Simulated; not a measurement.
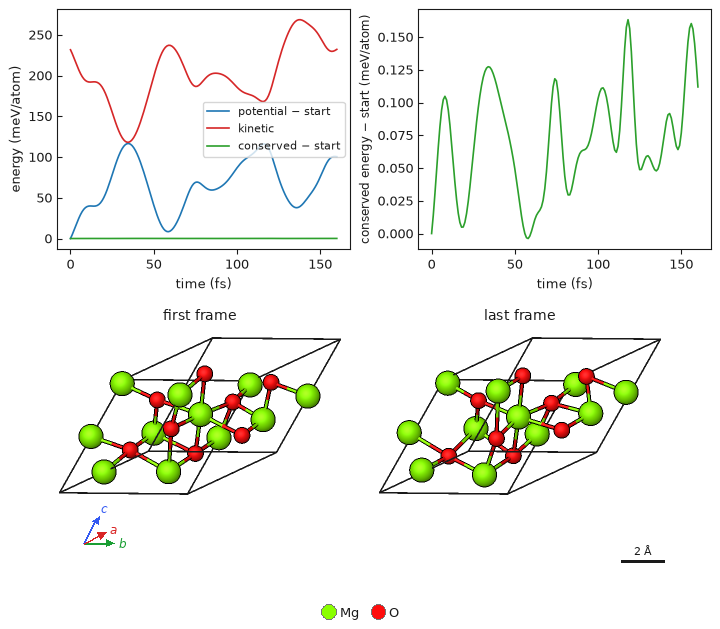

First-principles dynamics of MgO with a Mg vacancy (15 atoms in the cell), 160 fs long. It starts from the last geometry of an earlier run, with fresh velocities. A ball-and-stick model of the reduced simulation cell, seen from a free direction. Bonds to atoms that aren't drawn are left out. Lengths and directions refer to the drawn axes.

All numbers below come from DFT PBE, scalar-relativistic, plane waves, PAW. Set-up: plane-wave cutoff 420 eV; k-point mesh 2 × 2 × 2; Fermi-Dirac smearing 0.05 eV; Nosé-Hoover thermostat (NVT); set temperature 1920 K; time step 1 fs; thermostat time 100.0 fs.

Is this trajectory numerically sound?

Answer. The conserved quantity stays between −0.0038 and 0.16 meV per atom of its start. A straight-line fit has a slope that amounts to +0.043 meV per atom over 160 fs (under 0.1 % of the mean kinetic energy), and the ripple about it is 0.1 % of the kinetic energy's fluctuation. With a drift under 2 % and a ripple under 7 %, the integration is accurate. The mean temperature in the second half is 1781 K (standard deviation 276 K). The potential energy in the second half lies on average 76.4 meV per atom above the first frame.

Limits of the set-up: the k-point mesh may be coarse for a cell with partly filled bands; the periodic images lie only 6.1 Å apart, so the values are limited by the cell's size.

The run took 9.8 min on 1 thread of Arm Neoverse V2, with other jobs on the host, peak memory 0.57 GiB.
